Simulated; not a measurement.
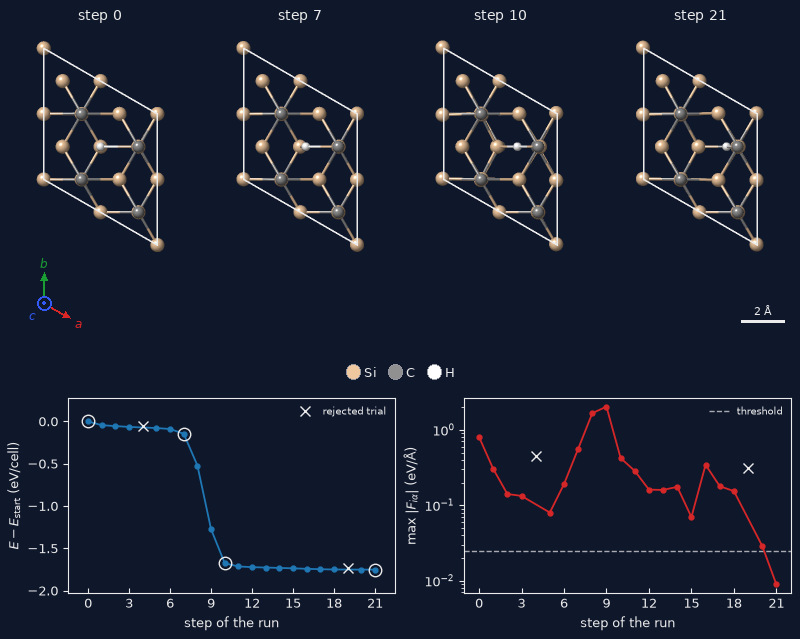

Frames of a relaxation of a defect cell of composition Si₁₆HC₁₆ (cell charge +1), marked on the history of the run. A ball-and-stick model of the cell of the calculation (origin shifted), seen along the c axis.

Case: H interstitial, charge +1, atoms relaxed at the host's cell.

All numbers below come from an electronic-structure code, DFT PBE, scalar-relativistic, plane waves, PAW. (plane-wave cutoff 420 eV; k-point mesh 2 × 2 × 2; occupations gaussian; smearing width 0.01 eV; no spin polarisation; atoms relaxed in a fixed cell; force threshold 0.025 eV/Å; at most 45 steps)

### What happens along the run?

The atom that moves furthest is the H atom (1.30 Å roughly along [3 1 −1]). By element the largest moves are H 1.30 Å, Si 0.48 Å, C 0.20 Å. The cell doesn't change. Among the contacts that change: C–H 2.192 → 1.103 Å, H–Si 1.906 → 2.854 Å, C–Si 1.912 → 2.571 Å, Si–Si 3.086 → 3.646 Å. New near contacts form, among them: C–H (2.19 → 1.10 Å). Near contacts open, among them: C–Si (1.91 → 2.57 Å). Bond angles that change, for instance: Si–C–Si 109.4° → 94.8°, Si–C–Si 109.4° → 96.5°, C–Si–C 109.0° → 119.8°. Over 19 accepted moves (21 points after the start) the energy falls by 1.751 eV per cell of the calculation. Largest force component: 0.8 eV/Å at the start, 0.0089 eV/Å at the end. The line search rejected the trial steps at points 4, 19 of the run, counted from 0. From step 0 to 7: the H atom moves most (0.40 Å), energy −0.146 eV per cell of the calculation. From step 7 to 10: the H atom moves most (0.59 Å), energy −1.529 eV per cell of the calculation. From step 10 to 21: the H atom moves most (0.44 Å), energy −75.2 meV per cell of the calculation.

Limits of the set-up: the periodic images lie only 6.2 Å apart, so the values are limited by the cell's size; the cell is charged, on a uniform background, and energies carry no finite-size correction.

Time and hardware: the PBE relaxation behind this (33 atoms in its input) took 85 s (wall time) on 4 threads of Arm Neoverse V2, with a peak memory of 1.1 GiB. Launch command: `dft run input.yaml --threads 4 --pin off --max-ram 10240MiB --backend cpu --events-out ev --progress --plain --runs-dir out`. The machine was shared, and the program was a development build.
